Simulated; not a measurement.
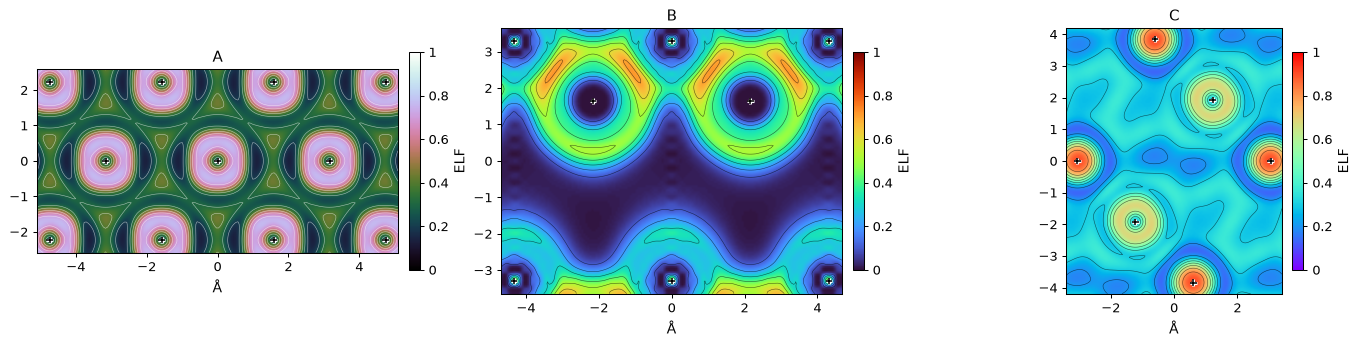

The ELF of 3 systems, each on a plane through atoms (crosses mark nuclei in the plane).

Level of theory: DFT PBE, scalar-relativistic, plane waves, PAW.

System 1: GaSb, the (100) plane of the conventional cell. Space group I-4m2; a structure from a database of computed crystals, not necessarily the ambient phase; changed on purpose from its base cell (uniaxial strain along c, a, b and atoms relaxed: +6.0 %).

```
Ga Sb
1.0
     3.05817    3.05817    0.00000
    -3.05817    3.05817    0.00000
     0.00000    0.00000    6.58842
Ga Sb
2 2
Direct
  0.00000 0.00000 0.00000
  0.50000 0.50000 0.50000
  0.50000 0.00000 0.25000
  0.00000 0.50000 0.75000
```

System 2: Mo, the (011) plane of the conventional cell. Space group Im-3m; computed without spin polarisation.

```xyz
2
Lattice="3.1604 0.0000 0.0000 0.0000 3.1604 0.0000 0.0000 0.0000 3.1604" Properties=species:S:1:pos:R:3 pbc="T T T"
Mo    0.0000    0.0000    0.0000
Mo    1.5802    1.5802    1.5802
```

System 3: MnIr, the (111) plane of the cell of the magnetic structure. Space group P4/mmm; spin-polarised.

```cif
data_structure
_symmetry_space_group_name_H-M 'P 1'
_symmetry_Int_Tables_number 1
_cell_length_a 5.4518
_cell_length_b 7.2860
_cell_length_c 2.7259
_cell_angle_alpha 90.000
_cell_angle_beta 90.000
_cell_angle_gamma 90.000
_cell_volume 108.28
loop_
_atom_site_label
_atom_site_type_symbol
_atom_site_fract_x
_atom_site_fract_y
_atom_site_fract_z
_atom_site_occupancy
Mn1 Mn 0.50000 0.50000 0.50000 1
Mn2 Mn 0.00000 0.00000 0.50000 1
Ir1 Ir 0.75000 0.75000 0.00000 1
Ir2 Ir 0.25000 0.25000 0.00000 1
Mn3 Mn 0.50000 0.00000 0.50000 1
Mn4 Mn 0.00000 0.50000 0.50000 1
Ir3 Ir 0.75000 0.25000 0.00000 1
Ir4 Ir 0.25000 0.75000 0.00000 1
```

Match each panel to its system.

Answer. Panel A is system 2, Mo: the plane holds Mo. Mo–Mo (2.74 Å): the ELF is about 0.30 at the midpoint (no localised pair shows between them). Panel B is system 1, GaSb: the plane holds Ga and Sb. Ga–Sb (2.72 Å): the ELF peaks at about 0.70 between the atoms. Panel C is system 3, MnIr: the plane holds Mn and Ir. Mn–Ir (2.65 Å): the ELF is about 0.35 at the midpoint.

Wall-clock times: PBE single point (4 atoms), 81 s on one thread of Intel Xeon 6975P-C (Granite Rapids); PBE cell relaxation (2 runs), 3.3 s to 4.7 min each on 1 to 4 threads of Arm Neoverse V1. Launch command of the longest: `dft run input.yaml --threads 1 --pin off --max-ram 2560MiB --backend cpu --events-out ev --progress --plain --runs-dir out`. Each time covers all that its run computed. The hosts were shared, so the times are rough. The program was a development build.
